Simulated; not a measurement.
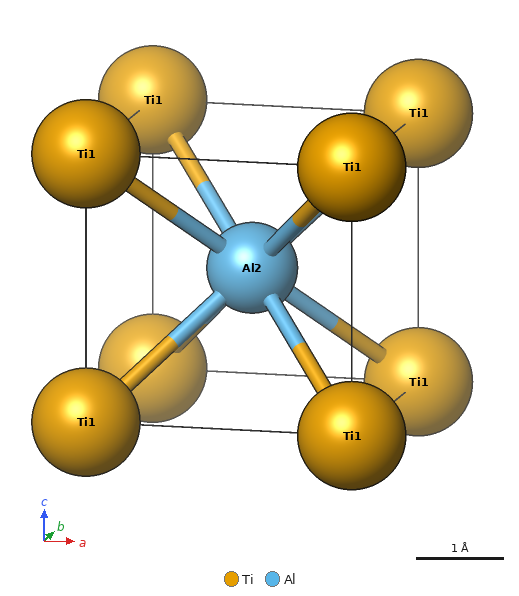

This is a symmetric starting cell of TiAl. A ball-and-stick model of the cell of the calculation, seen slightly off an axis.

The calculation used an electronic-structure code, DFT PBEsol, scalar-relativistic, plane waves, PAW. Set-up: plane-wave cutoff 420 eV; k-point mesh 14 × 14 × 14; occupations gaussian; smearing width 0.1 eV; no spin polarisation.

The variant: All lengths are scaled by +4.4 % (volume +13.8 %), the atoms keeping their fractional coordinates. No relaxation follows. The starting cell wasn't computed here and needn't be at equilibrium, so the pressure needn't be due to the change alone.

Input file:
```yaml
crystal:
  lattice:
    - [3.3186884909, 0.0, 0.0]
    - [0.0, 3.3186884909, 0.0]
    - [0.0, 0.0, 3.3186884909]
  atoms:
    - { symbol: Ti, position: [0.0, 0.0, 0.0] }
    - { symbol: Al, position: [0.5, 0.5, 0.5] }
basis:
  ecutwfc: 420
kpoints:
  mp_grid: { grid: [14, 14, 14] }
hamiltonian:
  xc: pbesol
scf:
  occupations: { method: gaussian, width: 0.1 }
output:
  forces: true
  stress: true
  eigenvalues: true
```

**What is the effect?**

The pressure is −13.2 GPa (not all of it need come from the change, since the unchanged cell can be under pressure at this level too). All forces vanish by symmetry. Near-neighbour distances before and after: Al–Ti 2.753 → 2.874 Å. The space group stays Pm-3m (No. 221).

The changed structure in the same view:

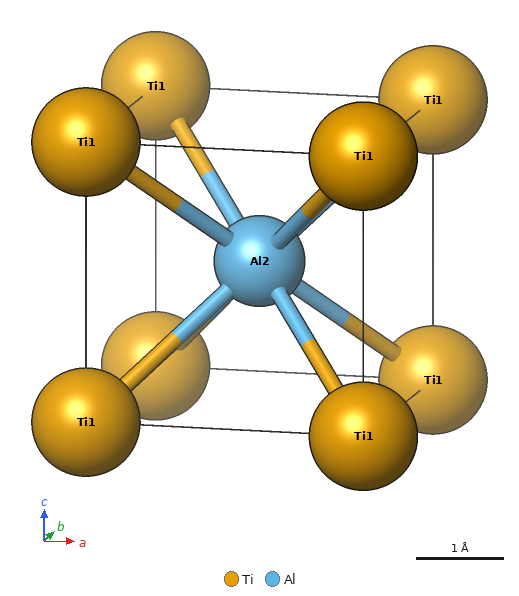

Timing: the PBEsol single point behind this (2 atoms in its input) took 4 s of wall time on one thread (processor not recorded). The program was a development build.
